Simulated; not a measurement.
## Geometry relaxation, with input and output: Si$_{11}$O$_{24}$ (part 3 of 3)

Si$_{11}$O$_{24}$ (defect cell, 35 atoms in the cell); DFT PBE, scalar-relativistic, plane waves, PAW, spin-polarised; cutoff 420 eV, 2×2×2 k-mesh, Gaussian smearing of 0.01 eV, collinear spins. The structure derives from a Materials Project entry. It belongs to a series of runs on one base structure; here: Si vacancy (site c), charge +0, atoms relaxed at the host's cell.

Trajectory as extended XYZ (Å, eV, eV/Å), 3 of the 7 frames kept, from step=1 to step=7:
```
35
Lattice="5.1054 0.0000 5.5850 5.1054 0.0000 -5.5850 0.0000 8.8428 0.0000" Properties=species:S:1:pos:R:3:forces:R:3 step=1 energy=-20636.91856
Si    3.8290    2.2107   -3.7234    0.0000   0.0000  -0.2431
Si    6.3817    6.6321    1.8617   -0.1124   0.1497   0.0735
Si    6.3817    6.6321   -3.7234    0.1124  -0.1497   0.0735
Si    6.3817    2.2107   -1.8617   -0.5099  -0.6212   0.5995
Si    6.3817    2.2107    3.7234    0.5099   0.6212   0.5995
Si    3.8290    6.6321    3.7234    0.0000   0.0000   0.0085
Si    3.8290    6.6321   -1.8617    0.0000   0.0000  -0.1665
Si    2.5527    0.0000    0.0000   -0.5599  -0.3441  -0.3668
Si    7.6581    0.0000    0.0000    0.0571   0.0370  -0.1039
Si    5.1054    4.4214    0.0000    0.5599   0.3441  -0.3668
Si    0.0000    4.4214    0.0000   -0.0571  -0.0370  -0.1039
O     6.0650    3.5017   -0.9308    0.0591   0.0349  -0.0224
O     0.9597    3.5017   -0.9308    0.0333   0.0652   0.0188
O     8.6177    7.9230   -0.9308   -0.0197  -0.0344   0.0642
O     3.5123    7.9230   -0.9308    0.0115  -0.0893  -0.0996
O     2.5527    2.5819    2.7925    0.8526   0.1809  -0.6814
O     2.5527    2.5819   -2.7925    0.1317   0.0076  -0.0195
O     5.1054    7.0033    2.7925    0.0820  -0.0298  -0.0449
O     5.1054    7.0033   -2.7925   -0.0602  -0.0077   0.0623
O     3.5123    0.9197    0.9308    0.4948   0.7142   0.6353
O     8.6177    0.9197    0.9308    0.0143   0.0204   0.0705
O     6.0650    5.3411    0.9308    0.0831   0.0798  -0.0096
O     0.9597    5.3411    0.9308   -0.0019   0.0734   0.0246
O     6.6984    0.9197   -0.9308   -0.0333  -0.0652   0.0188
O     1.5930    0.9197   -0.9308   -0.0591  -0.0349  -0.0224
O     9.2511    5.3411   -0.9308    0.0197   0.0344   0.0642
O     4.1457    5.3411   -0.9308   -0.0115   0.0893  -0.0996
O     5.1054    1.8395   -2.7925   -0.1317  -0.0076  -0.0195
O     5.1054    1.8395    2.7925   -0.8526  -0.1809  -0.6814
O     2.5527    6.2609    2.7925   -0.0820   0.0298  -0.0449
O     2.5527    6.2609   -2.7925    0.0602   0.0077   0.0623
O     9.2511    3.5017    0.9308   -0.0143  -0.0204   0.0705
O     4.1457    3.5017    0.9308   -0.4948  -0.7142   0.6353
O     1.5930    7.9230    0.9308   -0.0831  -0.0798  -0.0096
O     6.6984    7.9230    0.9308    0.0019  -0.0734   0.0246
35
Lattice="5.1054 0.0000 5.5850 5.1054 0.0000 -5.5850 0.0000 8.8428 0.0000" Properties=species:S:1:pos:R:3:forces:R:3 step=4 energy=-20637.06895 accepted=F
Si    3.8290    2.2107   -3.7587    0.0000   0.0000   0.0256
Si    6.4786    6.5174    1.8910   -0.0507  -0.0657  -0.0665
Si    6.2848    6.7467   -3.6940    0.0507   0.0657  -0.0665
Si    6.3938    2.0663   -1.8922   -0.0657   0.1714  -0.3471
Si    6.3696    2.3551    3.6928    0.0657  -0.1714  -0.3471
Si    3.8290    6.6321    3.6812    0.0000   0.0000  -0.2087
Si    3.8290    6.6321   -1.7419    0.0000   0.0000   0.1990
Si    2.3967    0.0924    0.0182    0.1534  -0.3496   0.1035
Si    7.6916   -0.0706   -0.0326    0.1477  -0.0163   0.3076
Si    5.2613    4.3290    0.0182   -0.1534   0.3496   0.1035
Si   -0.0335    4.4920   -0.0326   -0.1477   0.0163   0.3076
O     6.1551    3.4080   -0.9843   -0.1214  -0.1122   0.1948
O     1.0081    3.6584   -0.9640   -0.0861   0.0049  -0.0288
O     8.7461    7.9418   -0.9535   -0.1706  -0.0180  -0.0298
O     3.3487    7.9016   -0.8315   -0.0080   0.0078   0.0112
O     2.5349    2.4455    2.6432   -0.0275  -0.2732   0.2063
O     2.5879    2.6373   -2.7963   -0.0075   0.0352  -0.0357
O     5.1401    6.8620    2.7444   -0.0501   0.0147  -0.0022
O     5.0714    7.1066   -2.6735   -0.0165  -0.0745  -0.0261
O     3.4266    0.9437    1.0256   -0.3248   0.1557  -0.2422
O     8.5621    0.9376    0.8949   -0.0216   0.0928   0.0295
O     6.2775    5.1941    0.9592   -0.1297  -0.0517  -0.0769
O     0.8283    5.4824    0.9302   -0.0155   0.0100  -0.0056
O     6.6500    0.7630   -0.9640    0.0861  -0.0049  -0.0288
O     1.5030    1.0134   -0.9843    0.1214   0.1122   0.1948
O     9.1227    5.3224   -0.9535    0.1706   0.0180  -0.0298
O     4.3094    5.3625   -0.8315    0.0080  -0.0078   0.0112
O     5.0701    1.7841   -2.7963    0.0075  -0.0352  -0.0357
O     5.1231    1.9759    2.6432    0.0275   0.2732   0.2063
O     2.5179    6.4022    2.7444    0.0501  -0.0147  -0.0022
O     2.5866    6.1576   -2.6735    0.0165   0.0745  -0.0261
O     9.3067    3.4838    0.8949    0.0216  -0.0928   0.0295
O     4.2315    3.4777    1.0256    0.3248  -0.1557  -0.2422
O     1.3805    8.0701    0.9592    0.1297   0.0517  -0.0769
O     6.8298    7.7817    0.9302    0.0155  -0.0100  -0.0056
35
Lattice="5.1054 0.0000 5.5850 5.1054 0.0000 -5.5850 0.0000 8.8428 0.0000" Properties=species:S:1:pos:R:3:forces:R:3 step=7 energy=-20637.14337
Si    3.8290    2.2107   -3.7584    0.0000   0.0000  -0.0091
Si    6.4556    6.5376    1.8871    0.0015   0.0060  -0.0062
Si    6.3078    6.7265   -3.6979   -0.0015  -0.0060  -0.0062
Si    6.3816    2.0766   -1.8923    0.0080   0.0064   0.0015
Si    6.3818    2.3448    3.6927   -0.0080  -0.0064   0.0015
Si    3.8290    6.6321    3.6747    0.0000   0.0000   0.0054
Si    3.8290    6.6321   -1.7490    0.0000   0.0000   0.0105
Si    2.4300    0.0798    0.0155   -0.0021  -0.0119  -0.0105
Si    7.6807   -0.0599   -0.0197   -0.0044   0.0010   0.0022
Si    5.2281    4.3416    0.0155    0.0021   0.0119  -0.0105
Si   -0.0226    4.4813   -0.0197    0.0044  -0.0010   0.0022
O     6.1219    3.4087   -0.9770    0.0003  -0.0054  -0.0100
O     1.0115    3.6379   -0.9505   -0.0044   0.0068   0.0019
O     8.6934    7.9310   -0.9616    0.0005   0.0036   0.0007
O     3.3963    7.9123   -0.8343    0.0021  -0.0063   0.0003
O     2.5587    2.4226    2.6876    0.0022   0.0058  -0.0066
O     2.5821    2.6453   -2.8116   -0.0034   0.0043   0.0050
O     5.1254    6.9089    2.7372   -0.0037   0.0006   0.0067
O     5.0839    7.0685   -2.6839   -0.0011   0.0012  -0.0004
O     3.4070    1.0042    0.9974   -0.0008   0.0123   0.0136
O     8.5666    0.9373    0.8990    0.0031   0.0059   0.0046
O     6.2242    5.2183    0.9588    0.0073  -0.0015  -0.0051
O     0.8508    5.4622    0.9338   -0.0087   0.0061  -0.0010
O     6.6465    0.7835   -0.9505    0.0044  -0.0068   0.0019
O     1.5362    1.0127   -0.9770   -0.0003   0.0054  -0.0100
O     9.1754    5.3331   -0.9616   -0.0005  -0.0036   0.0007
O     4.2617    5.3519   -0.8343   -0.0021   0.0063   0.0003
O     5.0759    1.7761   -2.8116    0.0034  -0.0043   0.0050
O     5.0993    1.9988    2.6876   -0.0022  -0.0058  -0.0066
O     2.5326    6.3552    2.7372    0.0037  -0.0006   0.0067
O     2.5741    6.1956   -2.6839    0.0011  -0.0012  -0.0004
O     9.3022    3.4841    0.8990   -0.0031  -0.0059   0.0046
O     4.2511    3.4172    0.9974    0.0008  -0.0123   0.0136
O     1.4338    8.0458    0.9588   -0.0073   0.0015  -0.0051
O     6.8073    7.8019    0.9338    0.0087  -0.0061  -0.0010
```

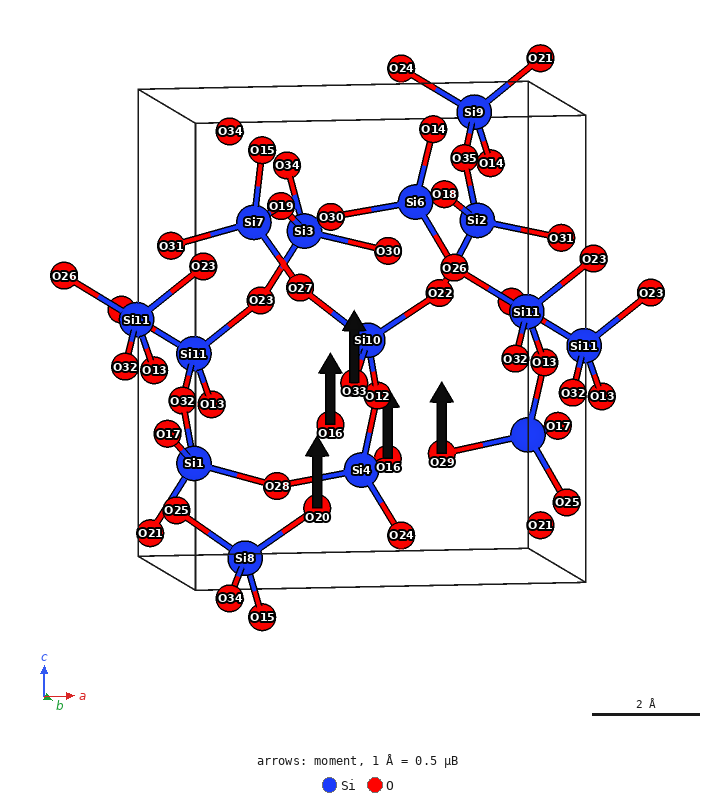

Fig. 1: Magnetic moments of the sites as black arrows (ball-and-stick view of the cell of the calculation, seen at an oblique angle; bonded neighbours outside the cell are drawn too; atoms are numbered from 1 in the order of the input); small moments hardly show. The run is collinear, so the axis drawn is arbitrary. Site moments: O16, O20, O29, O33 (0.69 μB). They are counted near the atoms and needn't add up to the moment of the cell.

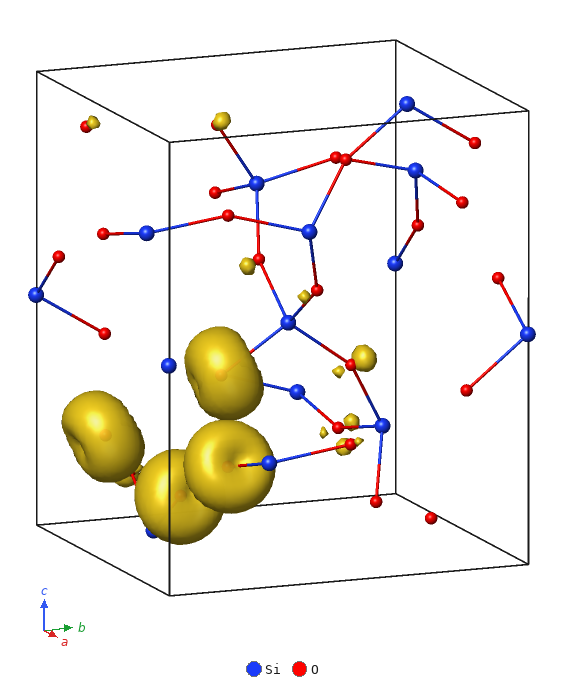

Fig. 2: Isosurface of the magnetisation density (up minus down) at +0.08 e/Å³ (yellow), seen slightly off an axis. Sticks mark near contacts. The outline is the calculation cell. The cell of the calculation (35 atoms) carries 4.0 μB net. In a PAW calculation such maps are meaningful between the atoms, not at the nuclei.

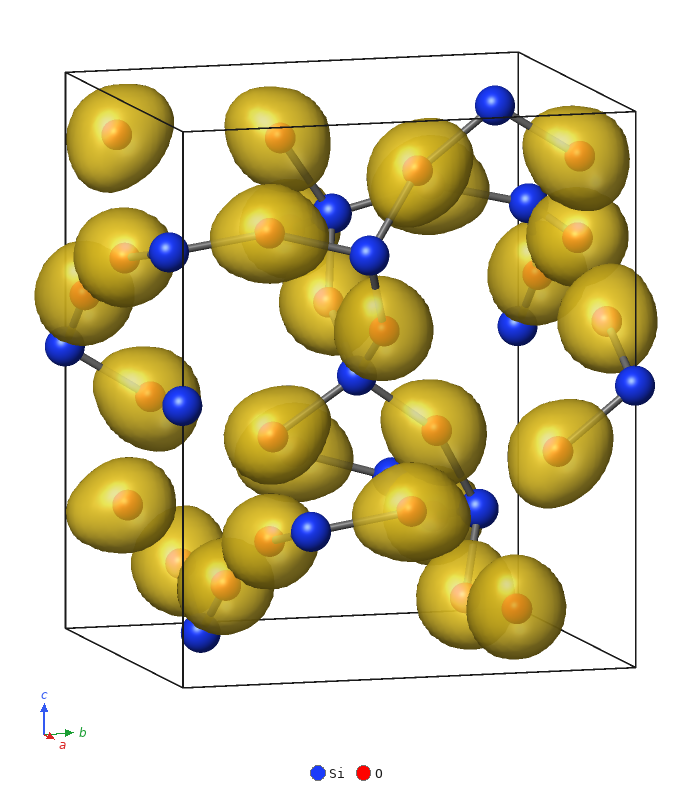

Fig. 3: Isosurface of the valence pseudo-density at 0.8 e/Å³ (yellow), seen slightly off an axis. Sticks mark near contacts. The outline is the calculation cell. At this value the density breaks into separate islands; it holds about 65 % of the electrons treated as valence. On the grid the lowest density along these lines, outside the cores, is 1 e/Å³ (Si–O, 1.62 Å) and 0.98 e/Å³ (Si–O, 1.67 Å).

The run was set up as follows.

Input file:
```yaml
crystal:
  lattice:
    - [5.1053779268, 0.0, 5.5850467895]
    - [5.1053779268, 0.0, -5.5850467895]
    - [0.0, 8.8427739611, 0.0]
  atoms:
    - { symbol: Si, position: [0.0416666667, 0.7083333333, 0.25] }
    - { symbol: Si, position: [0.7916666667, 0.4583333333, 0.75] }
    - { symbol: Si, position: [0.2916666667, 0.9583333333, 0.75] }
    - { symbol: Si, position: [0.4583333333, 0.7916666667, 0.25] }
    - { symbol: Si, position: [0.9583333333, 0.2916666667, 0.25] }
    - { symbol: Si, position: [0.7083333333, 0.0416666667, 0.75] }
    - { symbol: Si, position: [0.2083333333, 0.5416666667, 0.75] }
    - { symbol: Si, position: [0.25, 0.25, 0.0] }
    - { symbol: Si, position: [0.75, 0.75, 0.0] }
    - { symbol: Si, position: [0.5, 0.5, 0.5] }
    - { symbol: Si, position: [0.0, 0.0, 0.5] }
    - { symbol: O, position: [0.5106518897, 0.6773185564, 0.3959901487] }
    - { symbol: O, position: [0.0106518897, 0.1773185564, 0.3959901487] }
    - { symbol: O, position: [0.7606518897, 0.9273185564, 0.8959901487] }
    - { symbol: O, position: [0.2606518897, 0.4273185564, 0.8959901487] }
    - { symbol: O, position: [0.5, 0.0, 0.2919802974], spin: 0.5 }
    - { symbol: O, position: [0.0, 0.5, 0.2919802974] }
    - { symbol: O, position: [0.75, 0.25, 0.7919802974] }
    - { symbol: O, position: [0.25, 0.75, 0.7919802974] }
    - { symbol: O, position: [0.4273185564, 0.2606518897, 0.1040098513], spin: 0.5 }
    - { symbol: O, position: [0.9273185564, 0.7606518897, 0.1040098513] }
    - { symbol: O, position: [0.6773185564, 0.5106518897, 0.6040098513] }
    - { symbol: O, position: [0.1773185564, 0.0106518897, 0.6040098513] }
    - { symbol: O, position: [0.5726814436, 0.7393481103, 0.1040098513] }
    - { symbol: O, position: [0.0726814436, 0.2393481103, 0.1040098513] }
    - { symbol: O, position: [0.8226814436, 0.9893481103, 0.6040098513] }
    - { symbol: O, position: [0.3226814436, 0.4893481103, 0.6040098513] }
    - { symbol: O, position: [0.25, 0.75, 0.2080197026] }
    - { symbol: O, position: [0.75, 0.25, 0.2080197026], spin: 0.5 }
    - { symbol: O, position: [0.5, 0.0, 0.7080197026] }
    - { symbol: O, position: [0.0, 0.5, 0.7080197026] }
    - { symbol: O, position: [0.9893481103, 0.8226814436, 0.3959901487] }
    - { symbol: O, position: [0.4893481103, 0.3226814436, 0.3959901487], spin: 0.5 }
    - { symbol: O, position: [0.2393481103, 0.0726814436, 0.8959901487] }
    - { symbol: O, position: [0.7393481103, 0.5726814436, 0.8959901487] }
  host:
    lattice:
      - [5.1053779268, 0.0, 0.0]
      - [-2.5526889634, 4.4213869806, 0.0]
      - [0.0, 0.0, 5.5850467895]
    atoms:
      - { symbol: Si, position: [0.0, 0.5, 0.3333333333] }
      - { symbol: Si, position: [0.5, 0.5, 0.6666666667] }
      - { symbol: Si, position: [0.5, 0.0, 0.0] }
      - { symbol: O, position: [0.5839605948, 0.7919802974, 0.8333333333] }
      - { symbol: O, position: [0.7919802974, 0.5839605948, 0.5] }
      - { symbol: O, position: [0.7919802974, 0.2080197026, 0.1666666667] }
      - { symbol: O, position: [0.4160394052, 0.2080197026, 0.8333333333] }
      - { symbol: O, position: [0.2080197026, 0.4160394052, 0.5] }
      - { symbol: O, position: [0.2080197026, 0.7919802974, 0.1666666667] }
basis:
  ecutwfc: 420
  xc_grid: 2
kpoints:
  mp_grid: { grid: [2, 2, 2], shift: [0.5, 0.5, 0.5] }
hamiltonian:
  xc: pbe
scf:
  occupations: { method: gaussian, width: 0.01 }
output:
  forces: true
  stress: false
  eigenvalues: true
  populations: true
  charged_corrections: { defect_position: [0.54166667, 0.20833333, 0.25] }
  write_density: true
  write_potential: true
  elf: true
  volumetric_format: npy
magnetization:
  spin_polarized: true
relax:
  adjacent_minimum: "off"
  f_tol: 0.025
  max_steps: 45
```

Run as:
```bash
dft run input.yaml --threads 4 --pin off --max-ram 10240MiB --backend cpu --events-out ev --progress --plain --runs-dir out
```

Results in brief:

```tsv
quantity	value
outcome	converged
electrons treated	188
free energy	−20637.1434 eV
Fermi energy	1.805 eV
gap on the k-point mesh	0.44 eV
net moment of the cell	4.00 μB
integrated absolute moment	4.14 μB
final volume	504.28 Å³
largest force (length of the vector) at the end	0.018 eV/Å
hardware	4 threads of Arm Neoverse V1, 24 GiB of memory available, shared host
wall time	2.8 min (CPU time 11 min)
peak memory	1.5 GiB
```
